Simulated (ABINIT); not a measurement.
**Single-point calculation, with input and output: Ge**

System: Ge (P6₃mc, 4 atoms in the cell).
Method: Kohn-Sham DFT of a periodic cell, PBEsol, PseudoDojo NC SR PBEsol v0.4.1 standard, no spin polarisation (ABINIT 10.8.3).

The structure derives from a Materials Project entry.

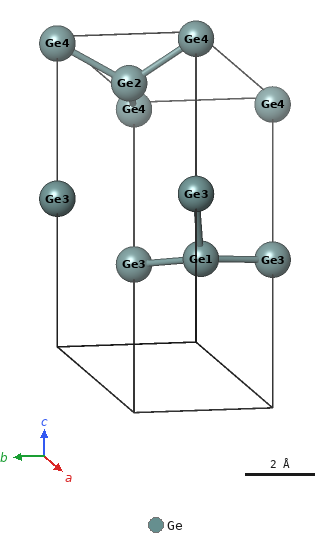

**Figure 1.** The structure (ball-and-stick view of the cell of the calculation, seen at an oblique angle; atoms are numbered from 1 in the order of the input). An atom can appear more than once, as a periodic image.

## Input file
```
# Pseudopotentials
pp_dirpath "./"
pseudos "Ge.upf"

# Structure
acell 3*1.0
rprim
     7.6541552691     0.0000000000     0.0000000000
    -3.8270776344     6.6286929075     0.0000000000
     0.0000000000     0.0000000000    20.7744376997
ntypat 1
znucl 32
natom 4
typat 1 1 1 1
xcart
     2.0252022688     1.1692510748     4.5605729944
    -0.0000000002     2.3385021499    10.0572524944
     0.0000000000     0.0000000000     5.2488012413
     0.0000000000     0.0000000000    10.7454807413 Angstrom

# Plane-wave basis
ecut 35.0

# k points
kptopt 1
ngkpt 6 6 2
nshiftk 1
shiftk 0.0 0.0 0.0

# Exchange and correlation
ixc -116133

# Bands and occupations
nband 34
occopt 3
tsmear 0.05 eV

# SCF cycle
nstep 100
tolvrs 1.0e-10

# Output
iomode 3
prtwf 0
prteig 0
prtebands 0
enunit 2
prtden 1
prtvha 1
prtvclmb 1
prtpot 1
prtelf 1
```

Run on 4 threads of Intel Xeon (Sapphire Rapids), 32 GiB of memory available, shared host.

Command:
```bash
mpirun --bind-to none -np 4 abinit run.abi > log 2>&1
```

## Log
```
.Version 10.8.3 of ABINIT
 Symmetries : space group P6_3 m c (#186); Bravais hP (primitive hexag.)
================================================================================
 Values of the parameters that define the memory need of the present run
     intxc =       0    ionmov =       0      iscf =       7    lmnmax =       6
     lnmax =       6     mgfft =     120  mpssoang =       3    mqgrid =    5533
     natom =       4  nloc_mem =       1    nspden =       1   nspinor =       1
    nsppol =       1      nsym =      12    n1xccc =    2501    ntypat =       1
    occopt =       3   xclevel =       2
       mpw =       10482          nfft =      243000          nkpt =          14
================================================================================
================================================================================

--------------------------------------------------------------------------------
------------- Echo of variables that govern the present computation ------------
--------------------------------------------------------------------------------
 -outvars: echo values of preprocessed input variables --------
            acell      1.0000000000E+00  1.0000000000E+00  1.0000000000E+00 Bohr
              amu      7.26100000E+01
             ecut      3.50000000E+01 Hartree
           enunit           2
              ixc     -116133
         kptrlatt        6    0    0      0    6    0      0    0    2
          kptrlen      4.15488754E+01
            natom           4
            nband          34
            ngfft          45      45     120
             nkpt          14
            nstep         100
             nsym          12
           ntypat           1
           occopt           3
        prtebands           0
           prteig           0
           prtelf           1
           prtpot           1
         prtvclmb           1
           prtvha           1
            prtwf           0
            rprim      7.6541552691E+00  0.0000000000E+00  0.0000000000E+00
                      -3.8270776344E+00  6.6286929075E+00  0.0000000000E+00
                       0.0000000000E+00  0.0000000000E+00  2.0774437700E+01
          spgroup         186
           tolvrs      1.00000000E-10
           tsmear      1.83746611E-03 Hartree
            typat      1  1  1  1
           xangst      2.0252022679E+00  1.1692510753E+00  4.5605729981E+00
                       7.1998044957E-10  2.3385021494E+00  1.0057252494E+01
                       6.6706229410E-10  1.1781762653E-09  5.2488012450E+00
                       6.6706229410E-10  1.1781762653E-09  1.0745480741E+01
            xcart      3.8270776359E+00  2.2095643047E+00  8.6182339437E+00
                       1.3605658657E-09  4.4191286072E+00  1.9005452794E+01
                       1.2605650448E-09  2.2264304694E-09  9.9187968424E+00
                       1.2605650448E-09  2.2264304694E-09  2.0306015692E+01
             xred      6.6666666700E-01  3.3333333367E-01  4.1484800062E-01
                       3.3333333367E-01  6.6666666700E-01  9.1484800062E-01
                       3.3262916495E-10  3.3587775154E-10  4.7745200067E-01
                       3.3262916495E-10  3.3587775154E-10  9.7745200067E-01
            znucl       32.00000

================================================================================

 chkinp: Checking input parameters for consistency.

================================================================================
== DATASET  1 ==================================================================

--- !DatasetInfo
iteration_state: {dtset: 1, }
dimensions: {natom: 4, nkpt: 14, mband: 34, nsppol: 1, nspinor: 1, nspden: 1, mpw: 10482, }
cutoff_energies: {ecut:  35.0, pawecutdg:  -1.0, }
electrons: {nelect:   5.60000000E+01, charge:   0.00000000E+00, occopt:   3.00000000E+00, tsmear:   1.83746611E-03, }
meta: {optdriver: 0, ionmov: 0, optcell: 0, iscf: 7, paral_kgb: 0, }
...

 Real(R)+Recip(G) space primitive vectors, cartesian coordinates (Bohr,Bohr^-1):
 R(1)=  7.6541553  0.0000000  0.0000000  G(1)=  0.1306480  0.0754297  0.0000000
 R(2)= -3.8270776  6.6286929  0.0000000  G(2)=  0.0000000  0.1508593  0.0000000
 R(3)=  0.0000000  0.0000000 20.7744377  G(3)=  0.0000000  0.0000000  0.0481361
 Unit cell volume ucvol=  1.0540336E+03 bohr^3
 Angles (23,13,12)=  9.00000000E+01  9.00000000E+01  1.20000000E+02 degrees

 getcut: wavevector=  0.0000  0.0000  0.0000  ngfft=  45  45 120
         ecut(hartree)=     35.000   => boxcut(ratio)=   2.15852

--- Pseudopotential description ------------------------------------------------
- pspini: atom type   1  psp file is ./Ge.upf
12 -116133 2 -1 1560                          pspcod,pspxc,lmax,lloc,mmax
     nproj     2     2     2

   6.91432303E+03                                ecore*ucvol(ha*bohr**3)
--------------------------------------------------------------------------------

================================================================================

--- !BeginCycle
iteration_state: {dtset: 1, }
solver: {iscf: 7, nstep: 100, nline: 4, wfoptalg: 0, }
tolerances: {tolvrs: 1.00E-10, }
...

     iter   Etot(hartree)      deltaE(h)  residm     vres2
 ETOT  1  -344.97012112857    -3.450E+02 8.702E-01 8.112E+03
 ETOT  2  -355.54044247160    -1.057E+01 6.139E-02 8.084E+03
 ETOT  3  -356.46132265129    -9.209E-01 1.549E-02 2.233E+03
 ETOT  4  -356.59672648216    -1.354E-01 2.483E-02 1.106E+03
 ETOT  5  -356.65706389141    -6.034E-02 8.860E-04 5.783E+02
 ETOT  6  -356.69554168220    -3.848E-02 5.964E-04 2.258E+02
 ETOT  7  -356.70890072649    -1.336E-02 7.807E-04 1.003E+02
 ETOT  8  -356.71800592434    -9.105E-03 7.236E-04 9.633E+00
 ETOT  9  -356.71892405134    -9.181E-04 7.333E-04 1.883E-01
 ETOT 10  -356.71894206311    -1.801E-05 1.796E-04 1.659E-03
 ETOT 11  -356.71894225282    -1.897E-07 1.684E-04 9.243E-05
 ETOT 12  -356.71894226420    -1.138E-08 7.895E-05 1.854E-05
 ETOT 13  -356.71894226469    -4.874E-10 7.556E-05 8.139E-07
 ETOT 14  -356.71894226474    -5.065E-11 4.807E-05 1.220E-07
 ETOT 15  -356.71894226474     2.274E-13 5.038E-05 4.927E-08
 ETOT 16  -356.71894226474    -4.889E-12 3.192E-05 3.671E-09
 ETOT 17  -356.71894226475    -6.253E-12 3.241E-05 1.419E-10
 ETOT 18  -356.71894226475     3.070E-12 1.943E-05 3.106E-11

 At SCF step   18       vres2   =  3.11E-11 < tolvrs=  1.00E-10 =>converged.

 Compute ELF
--------------------------------------------------------------------------------

 Compute kinetic energy density

 Compute gradient of the electron density
 Electron Localization Function (ELF) [min:0;max:1]
)     Maximum=    7.4234E-01  at reduced coord.    0.6667    0.8444    0.9500
)     Minimum=    0.0000E+00  at reduced coord.    0.6667    0.3333    0.4167
   Integrated=    2.7387E+02

--------------------------------------------------------------------------------
 End of ELF section

 Cartesian components of stress tensor (hartree/bohr^3)
  sigma(1 1)=  1.04848294E-04  sigma(3 2)=  0.00000000E+00
  sigma(2 2)=  1.04848294E-04  sigma(3 1)=  0.00000000E+00
  sigma(3 3)=  5.91692072E-05  sigma(2 1)= -1.43205664E-13

--- !ResultsGS
iteration_state: {dtset: 1, }
comment   : Summary of ground state results
lattice_vectors:
- [  7.6541553,   0.0000000,   0.0000000, ]
- [ -3.8270776,   6.6286929,   0.0000000, ]
- [  0.0000000,   0.0000000,  20.7744377, ]
lattice_lengths: [   7.65416,    7.65416,   20.77444, ]
lattice_angles: [ 90.000,  90.000, 120.000, ] # degrees, (23, 13, 12)
lattice_volume:   1.0540336E+03
convergence: {deltae:  3.070E-12, res2:  3.106E-11, residm:  1.943E-05, diffor: null, }
etotal    :  -3.56718942E+02
entropy   :   0.00000000E+00
fermie    :   6.51696884E-03
cartesian_stress_tensor: # hartree/bohr^3
- [  1.04848294E-04,  -1.43205664E-13,   0.00000000E+00, ]
- [ -1.43205664E-13,   1.04848294E-04,   0.00000000E+00, ]
- [  0.00000000E+00,   0.00000000E+00,   5.91692072E-05, ]
pressure_GPa:  -2.6368E+00
xred      :
- [  6.6667E-01,   3.3333E-01,   4.1485E-01, Ge]
- [  3.3333E-01,   6.6667E-01,   9.1485E-01, Ge]
- [  3.3263E-10,   3.3588E-10,   4.7745E-01, Ge]
- [  3.3263E-10,   3.3588E-10,   9.7745E-01, Ge]
cartesian_forces: # hartree/bohr
- [ -3.51788686E-28,  -2.07167398E-27,   3.07779876E-03, ]
- [  7.73935109E-28,   4.42769538E-27,   3.07779876E-03, ]
- [ -3.51788686E-28,  -7.71800111E-28,  -3.07779876E-03, ]
- [ -7.03577372E-29,  -1.58422128E-27,  -3.07779876E-03, ]
force_length_stats: {min:   3.07779876E-03, max:   3.07779876E-03, mean:   3.07779876E-03, }
...

 Integrated electronic density in atomic spheres:
 ------------------------------------------------
 Atom  Sphere_radius  Integrated_density
    1        2.00000         11.52681486
    2        2.00000         11.52681486
    3        2.00000         11.52192027
    4        2.00000         11.52192027
================================================================================

 ----iterations are completed or convergence reached----

 Mean square residual over all n,k,spin=   89.295E-09; max=  19.426E-06
 reduced coordinates (array xred) for    4 atoms
       0.666666666999      0.333333333669      0.414848000617
       0.333333333666      0.666666667003      0.914848000617
       0.000000000333      0.000000000336      0.477452000666
       0.000000000333      0.000000000336      0.977452000666
 rms dE/dt=  3.6916E-02; max dE/dt=  6.3939E-02; dE/dt below (all hartree)
    1       0.000000000000      0.000000000000     -0.063940018489
    2      -0.000000000000     -0.000000000000     -0.063940018489
    3       0.000000000000     -0.000000000000      0.063939058544
    4       0.000000000000      0.000000000000      0.063939058544

 cartesian coordinates (angstrom) at end:
    1      2.02520226788002     1.16925107529273     4.56057299812632
    2      0.00000000071998     2.33850214940727    10.05725249440000
    3      0.00000000066706     0.00000000117818     5.24880124502632
    4      0.00000000066706     0.00000000117818    10.74548074130000

 cartesian forces (hartree/bohr) at end:
    1     -0.00000000000000    -0.00000000000000     0.00307779875637
    2      0.00000000000000     0.00000000000000     0.00307779875637
    3     -0.00000000000000    -0.00000000000000    -0.00307779875637
    4     -0.00000000000000    -0.00000000000000    -0.00307779875637
 frms,max,avg= 1.7769679E-03 3.0777988E-03   0.000E+00  0.000E+00  2.310E-08 h/b

 cartesian forces (eV/Angstrom) at end:
    1     -0.00000000000000    -0.00000000000000     0.15826677543601
    2      0.00000000000000     0.00000000000000     0.15826677543601
    3     -0.00000000000000    -0.00000000000000    -0.15826677543601
    4     -0.00000000000000    -0.00000000000000    -0.15826677543601
 frms,max,avg= 9.1375365E-02 1.5826678E-01   0.000E+00  0.000E+00  1.188E-06 e/A
 length scales=  1.000000000000  1.000000000000  1.000000000000 bohr
              =  0.529177210544  0.529177210544  0.529177210544 angstroms
 Fermi (or HOMO) energy (hartree) =   0.00652   Average Vxc (hartree)=  -0.27141
 Eigenvalues (hartree) for nkpt=  14  k points:
 kpt#   1, nband= 34, wtk=  0.01389, kpt=  0.0000  0.0000  0.0000 (reduced coord)
  -0.89497   -0.89497   -0.89497   -0.89497   -0.89304   -0.89304   -0.89304   -0.89304
  -0.89268   -0.89267   -0.89035   -0.89033   -0.88659   -0.88659   -0.88659   -0.88659
  -0.88543   -0.88543   -0.88543   -0.88543   -0.40666   -0.40554   -0.13098   -0.11450
  -0.01031   -0.01031   -0.00991   -0.00991    0.01930    0.02626    0.06709    0.14551
   0.14711    0.14800
      occupation numbers for kpt#   1
   2.00000    2.00000    2.00000    2.00000    2.00000    2.00000    2.00000    2.00000
   2.00000    2.00000    2.00000    2.00000    2.00000    2.00000    2.00000    2.00000
   2.00000    2.00000    2.00000    2.00000    2.00000    2.00000    2.00000    2.00000
   1.99979    1.99979    1.99974    1.99974    0.00190    0.00004    0.00000    0.00000
   0.00000    0.00000
 prteigrs : prtvol=0 or 1, do not print more k-points.

 Fermi (or HOMO) energy (eV) =   0.17734   Average Vxc (eV)=  -7.38534
 Eigenvalues (   eV  ) for nkpt=  14  k points:
 kpt#   1, nband= 34, wtk=  0.01389, kpt=  0.0000  0.0000  0.0000 (reduced coord)
 -24.35332  -24.35332  -24.35328  -24.35328  -24.30078  -24.30078  -24.30072  -24.30072
 -24.29100  -24.29069  -24.22754  -24.22714  -24.12539  -24.12539  -24.12539  -24.12539
 -24.09385  -24.09385  -24.09385  -24.09385  -11.06587  -11.03525   -3.56427   -3.11559
  -0.28042   -0.28042   -0.26960   -0.26960    0.52520    0.71457    1.82568    3.95957
   4.00308    4.02716
 prteigrs : prtvol=0 or 1, do not print more k-points.

--- !EnergyTerms
iteration_state     : {dtset: 1, }
comment             : Components of total free energy in Hartree
kinetic             :  2.67699662315261E+02
hartree             :  1.61236288851581E+02
xc                  : -8.61910988278197E+01
Ewald energy        : -1.35182151761806E+02
psp_core            :  6.55986980931594E+00
local_psp           : -3.82196470760716E+02
non_local_psp       : -1.88644602513218E+02
internal            : -3.56718502887401E+02
'-kT*entropy'       : -4.39377346320067E-04
total_energy        : -3.56718942264747E+02
total_energy_eV     : -9.70681691922384E+03
band_energy         : -3.83749485351713E+01
...

 Cartesian components of stress tensor (hartree/bohr^3)
  sigma(1 1)=  1.04848294E-04  sigma(3 2)=  0.00000000E+00
  sigma(2 2)=  1.04848294E-04  sigma(3 1)=  0.00000000E+00
  sigma(3 3)=  5.91692072E-05  sigma(2 1)= -1.43205664E-13

-Cartesian components of stress tensor (GPa)         [Pressure= -2.6368E+00 GPa]
- sigma(1 1)=  3.08474330E+00  sigma(3 2)=  0.00000000E+00
- sigma(2 2)=  3.08474330E+00  sigma(3 1)=  0.00000000E+00
- sigma(3 3)=  1.74081818E+00  sigma(2 1)= -4.21325611E-09

== END DATASET(S) ==============================================================
================================================================================

 -outvars: echo values of variables after computation  --------
            acell      1.0000000000E+00  1.0000000000E+00  1.0000000000E+00 Bohr
           etotal     -3.5671894226E+02
            fcart     -3.5178868582E-28 -2.0716739830E-27  3.0777987564E-03
                       7.7393510880E-28  4.4276953755E-27  3.0777987564E-03
                      -3.5178868582E-28 -7.7180011132E-28 -3.0777987564E-03
                      -7.0357737163E-29 -1.5842212812E-27 -3.0777987564E-03
            rprim      7.6541552691E+00  0.0000000000E+00  0.0000000000E+00
                      -3.8270776344E+00  6.6286929075E+00  0.0000000000E+00
                       0.0000000000E+00  0.0000000000E+00  2.0774437700E+01
           strten      1.0484829362E-04  1.0484829371E-04  5.9169207200E-05
                       0.0000000000E+00  0.0000000000E+00 -1.4320566435E-13
           xangst      2.0252022679E+00  1.1692510753E+00  4.5605729981E+00
                       7.1998044957E-10  2.3385021494E+00  1.0057252494E+01
                       6.6706229410E-10  1.1781762653E-09  5.2488012450E+00
                       6.6706229410E-10  1.1781762653E-09  1.0745480741E+01
             xred      6.6666666700E-01  3.3333333367E-01  4.1484800062E-01
                       3.3333333367E-01  6.6666666700E-01  9.1484800062E-01
                       3.3262916495E-10  3.3587775154E-10  4.7745200067E-01
                       3.3262916495E-10  3.3587775154E-10  9.7745200067E-01
 Calculation completed.
```

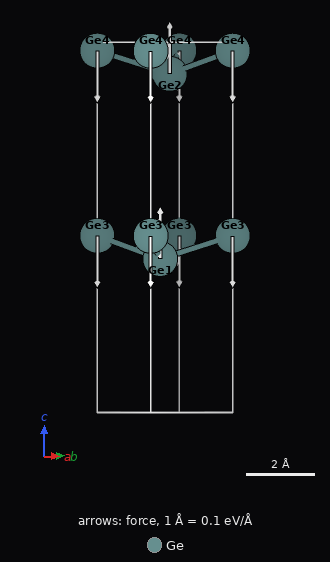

**Figure 2.** Forces on the atoms as white arrows (ball-and-stick view of the cell of the calculation, seen at an oblique angle; atoms are numbered from 1 in the order of the input). The largest act on all 4 Ge atoms (0.16 eV/Å). The geometry is not a stationary point of this energy.

## Results in brief

```csv
quantity,value
outcome,converged
space group (tolerance 0.01 Å),P6₃mc (186)
electrons treated,56
free energy,−9706.8169 eV
Fermi energy,0.177 eV
gap on the k-point mesh,none (metallic)
pressure,−2.64 GPa
largest force (length of the vector),0.158 eV/Å
wall time,80 s (CPU time 5.3 min)
peak memory,0.6 GiB
```
